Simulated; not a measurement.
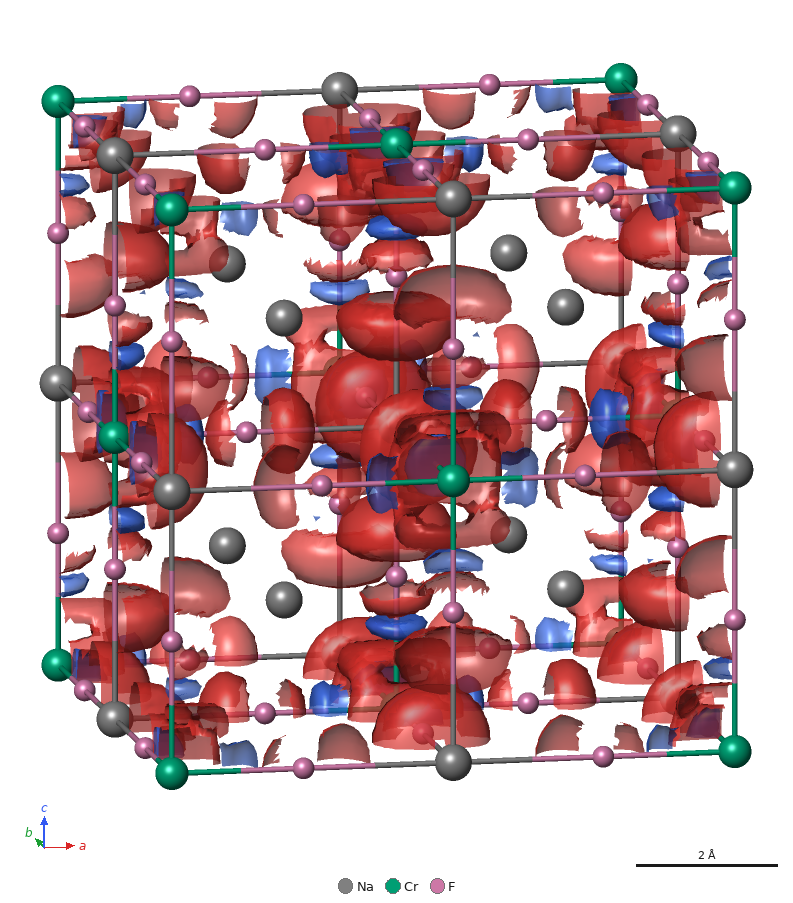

*Na3CrF6. Where the extra electron sits when 1 electron is added to the 10-atom cell of the calculation (uniform compensating background, atoms fixed); the change of density for each carrier, counted positive where the carrier is: red surfaces at +0.008 and blue ones at −0.008 1/Å³, in the conventional cell seen slightly off an axis (the regions close to the nuclei are left out). Cores are masked to 1.0 Å (Na), 0.9 Å (Cr) and 0.6 Å (F).*

Space group Fm-3m; the calculation finds a residual pressure of about −3 GPa at this fixed cell; spin-polarised. The cell comes from a database of computed structures, not from a measurement.

Method: DFT r2SCAN, scalar-relativistic, plane waves, PAW.

In a PAW calculation such maps are meaningful between the atoms, not at the nuclei.

```
CELL_PARAMETERS angstrom
8.20204 0.00000 0.00000
0.00000 8.20204 0.00000
0.00000 0.00000 8.20204
ATOMIC_POSITIONS crystal
Na 0.25000 0.25000 0.25000
Na 0.75000 0.75000 0.25000
Na 0.75000 0.25000 0.75000
Na 0.25000 0.75000 0.75000
Na 0.75000 0.25000 0.25000
Na 0.25000 0.75000 0.25000
Na 0.25000 0.25000 0.75000
Na 0.75000 0.75000 0.75000
Na 0.50000 0.00000 0.00000
Na 0.00000 0.50000 0.00000
Na 0.00000 0.00000 0.50000
Na 0.50000 0.50000 0.50000
Cr 0.00000 0.00000 0.00000
Cr 0.50000 0.50000 0.00000
Cr 0.50000 0.00000 0.50000
Cr 0.00000 0.50000 0.50000
F 0.00000 0.00000 0.23375
F 0.50000 0.50000 0.23375
F 0.50000 0.00000 0.73375
F 0.00000 0.50000 0.73375
F 0.76625 0.00000 0.00000
F 0.26625 0.50000 0.00000
F 0.26625 0.00000 0.50000
F 0.76625 0.50000 0.50000
F 0.50000 0.00000 0.26625
F 0.00000 0.50000 0.26625
F 0.00000 0.00000 0.76625
F 0.50000 0.50000 0.76625
F 0.00000 0.23375 0.00000
F 0.50000 0.73375 0.00000
F 0.50000 0.23375 0.50000
F 0.00000 0.73375 0.50000
F 0.50000 0.26625 0.00000
F 0.00000 0.76625 0.00000
F 0.00000 0.26625 0.50000
F 0.50000 0.76625 0.50000
F 0.23375 0.00000 0.00000
F 0.73375 0.50000 0.00000
F 0.73375 0.00000 0.50000
F 0.23375 0.50000 0.50000
```

**Describe the change of density.**

Summed over atomic cells sized by the Bader volumes, the added electron divides as F about 65 %, Na about 20 % and Cr about 15 %; the most favoured element is Cr, which fills less than 10 % of the volume.
Over the whole cell, outside the cores, it is densest at the edge of the masked core of Cr.
The counter-flow of charge adds up to under 0.1 e for each carrier.
These are shares of the net change, screening included; the states that take the carrier can be more concentrated.
This is very heavy doping, far beyond the dilute limit.
The cell's moment goes from 3.00 to 3.64 μB.

Of two timed runs behind this (inputs of 10 atoms), the shorter took 97 s of wall time and the longer 10 min, on 2 threads of Arm Neoverse N1. Launch command: `dft run input.yaml --threads 2 --pin off --max-ram 4096MiB --backend cpu --events-out ev --progress --plain --runs-dir out`. The hosts were shared with other jobs. The program was a development build.
